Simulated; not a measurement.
Start from this file.

```
Hf Pd
1.0
     3.24942    0.00000    0.00000
     0.00000    3.24942    0.00000
     0.00000    0.00000   10.71584
Hf Pd
4 2
Direct
  0.00000 0.00000 0.34217
  0.50000 0.50000 0.15783
  0.50000 0.50000 0.84217
  0.00000 0.00000 0.65783
  0.00000 0.00000 0.00000
  0.50000 0.50000 0.50000
```

Summarise the structure in words.

Its composition is Hf2Pd. Its lattice is body-centred tetragonal, its space group I4/mmm (No. 139). Cell content 4 Hf, 2 Pd; Z = 2.

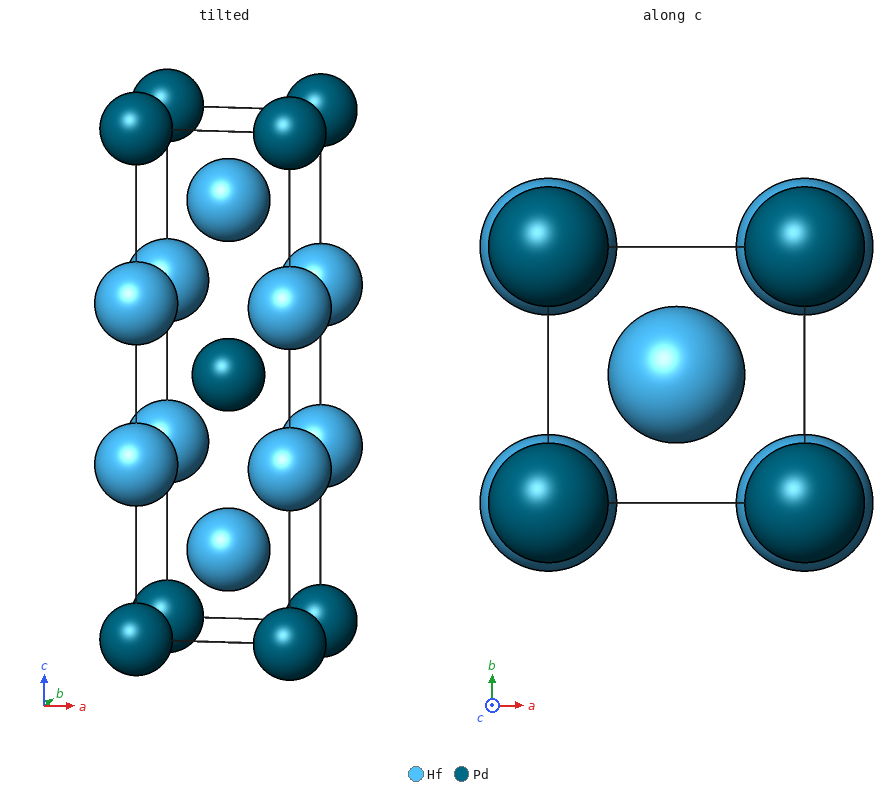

The image is a spheres-only drawing of a crystal, viewed slightly off an axis and along the c axis. The frame is the conventional unit cell; atoms at its boundary are shown with their periodic copies.

Starting structure: a structure as deposited in the Crystallography Open Database. It is drawn as it came out of a relaxation with the program, DFT PBEsol, scalar-relativistic, plane waves, PAW.

Time and hardware: the PBEsol cell relaxation behind this (3 atoms in its input) took 5.3 min on one thread (processor not recorded). The program was a development build.
